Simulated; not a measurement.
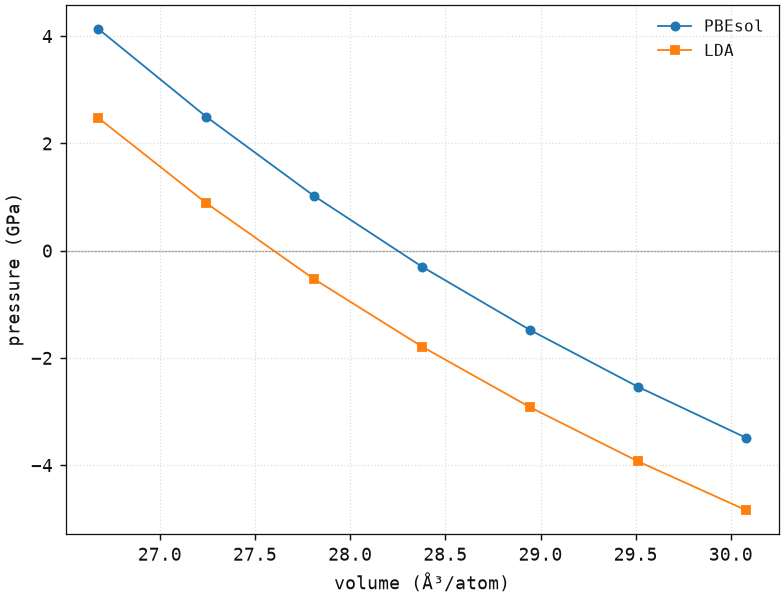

Pressure against volume, with one curve for each functional, for Bi₂Se₃ (space group R-3m).

The fitted equilibrium volumes, smallest first, are LDA 27.589, PBEsol 28.240 Å³/atom. The fitted bulk moduli, smallest first, are PBEsol 63.9, LDA 68.0 GPa. For PBEsol, the pressure falls from 4.14 GPa at volume 26.68 Å³/atom to −3.49 GPa at 30.08 Å³/atom, and changes sign near 28.25 Å³/atom. For LDA, the pressure falls from 2.48 GPa at volume 26.68 Å³/atom to −4.84 GPa at 30.08 Å³/atom, and changes sign near 27.60 Å³/atom.

Computed with an electronic-structure code: all-electron LAPW DFT, no spin polarisation; energies at scaled volumes of the given cell, shape and fractions fixed, counted from the fit's minimum, third-order Birch-Murnaghan fit. All runs: no spin polarisation.

```
       setting                                   value
        k mesh                                   8×8×8
   occupations                             Fermi–Dirac
smearing width                                 0.05 eV
    potentials  all electron LAPW, scalar relativistic
```

Note: spin-orbit coupling left out, heavy elements; the atomic fractions, and in a volume scan the shape, are frozen while scaling, which makes layered, chain and framework solids too stiff.

Wall time of the runs with 5 atoms in the input: PBEsol equation of state, 8 min; LDA equation of state, 9.3 min. They ran on 4 threads of Intel Xeon at 2.5 GHz (Skylake/Cascade Lake). This isn't a like-for-like benchmark. The hosts were shared with other jobs. The program was a development build.
